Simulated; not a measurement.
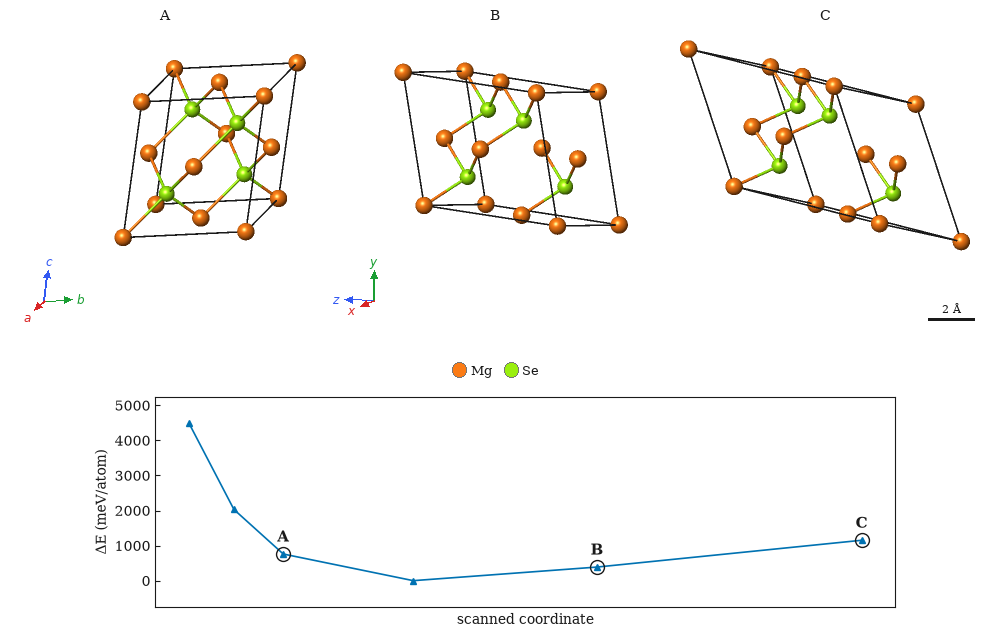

A scan of a crystal of MgSe (F-43m) along one coordinate. x, y and z are the Cartesian axes of the input. Style: ball-and-stick. Shown: the conventional cell (4 times the calculation's cell), slightly off an axis. Lengths and directions refer to the drawn axes.

Theory: DFT LDA, scalar-relativistic, plane waves, PAW. (plane-wave cutoff 420 eV; k-point mesh 10 × 10 × 10; occupations gaussian; smearing width 0.05 eV; no spin polarisation). Energies (free energies at the smearing named) are counted from the cell as listed in its source, which wasn't relaxed.

**What is being scanned?**

The ratio of the cell's length along [111] to its lengths across, counted as 1 for the reference, is changed at fixed volume (a trigonal path), with the atoms kept at their fractional coordinates. In the frames the relative ratio is 0.71 (A), 1.41 (B), 2.00 (C). The lowest computed point lies at the relative ratio 1.00 (0 meV/atom). At the ends of the scan the energy is 4483 meV/atom (0.50) and 1152 meV/atom (2.00). The unrelaxed reference is under a pressure of −1.6 GPa. The distortion takes the space group from F-43m to R3m. At the relative ratio 2.00 the cell of the drawing goes a 5.938 → 6.665 Å, b 5.938 → 6.665 Å, c 5.938 → 6.665 Å, α 90.0° → 120.0°, β 90.0° → 60.0°, γ 90.0° → 120.0°. The band gap on the mesh, 2.40 eV in the reference, closes at 2.00.

Cost: 6 of the runs behind this (LDA single point; inputs of 2 atoms) took 1.9 to 4.5 s of wall time each (median 3.4 s), on one thread (processor not recorded). Launch command: `dft run input.yaml --threads 1 --pin off --max-ram 1228MiB --backend cpu --events-out ev --progress --plain --runs-dir out`. The program was a development build.
